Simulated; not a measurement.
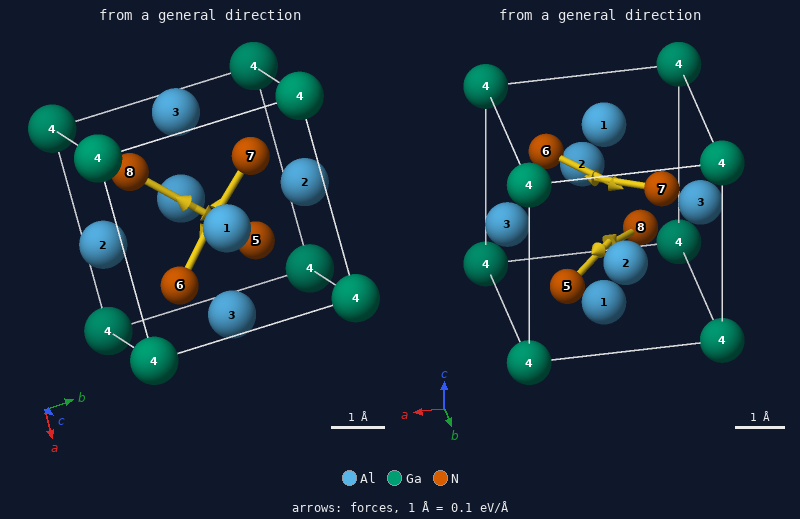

The crystal in a spheres-only representation, seen from two general directions. The frame is the simulation cell; atoms at its boundary are shown with their periodic copies. The arrows are the computed forces on the atoms.

System: Al$_{3}$GaN$_{4}$. Results below were computed with DFT r2SCAN, scalar-relativistic, plane waves, PAW; the settings were E_cut = 500 eV, 6×6×6 k-points, Gaussian smearing of 0.05 eV, no spin polarisation.

### Do the forces show a relaxed structure?

No. The atoms still feel forces of up to about 0.16 eV/Å, above a usual threshold of 0.01 to 0.03 eV/Å.

### Identify the atom with the maximum force.

All N atoms, about 0.16 eV/Å.

Provenance: a structure listed in the Materials Project. The cell was then strained or its atoms displaced on purpose. It went into a calculation with the program.

Time and hardware: the r2SCAN single point behind this (8 atoms in its input) needed 8.5 s of wall time on 2 threads of Arm Neoverse V1, with a peak memory of 0.45 GiB. The host was shared with other jobs. The program was a development build.
